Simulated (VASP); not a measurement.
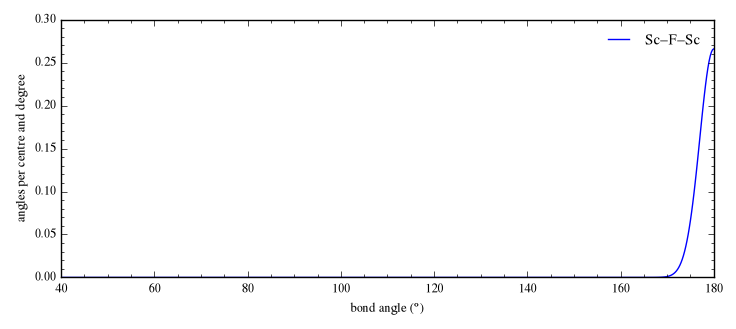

Bond-angle distributions computed from the structure of ScF3; each angle is a Gaussian of σ = 3.0°. Bonds counted: F–Sc up to 2.60 Å. Basis of the simulation: the end point of a relaxation with VASP Kohn-Sham DFT of a periodic cell, PBE, VASP PAW PBE potentials, recommended in VASP.

Give the groups of angles for each curve.

Answer. Sc–F–Sc: 180° (1 per centre)

What coordination geometry do the angles point to, counting the bonds named above alone?

Answer. F has 2 Sc neighbours in a linear arrangement.

The structure has space group Pm-3m (No. 221); other forms of this composition would give other results.

Time and hardware: the PBE cell relaxation behind this (4 atoms in its input) took 78 s of wall time on one MPI rank of Intel Xeon Platinum 8488C (Sapphire Rapids). The host was shared with other jobs.
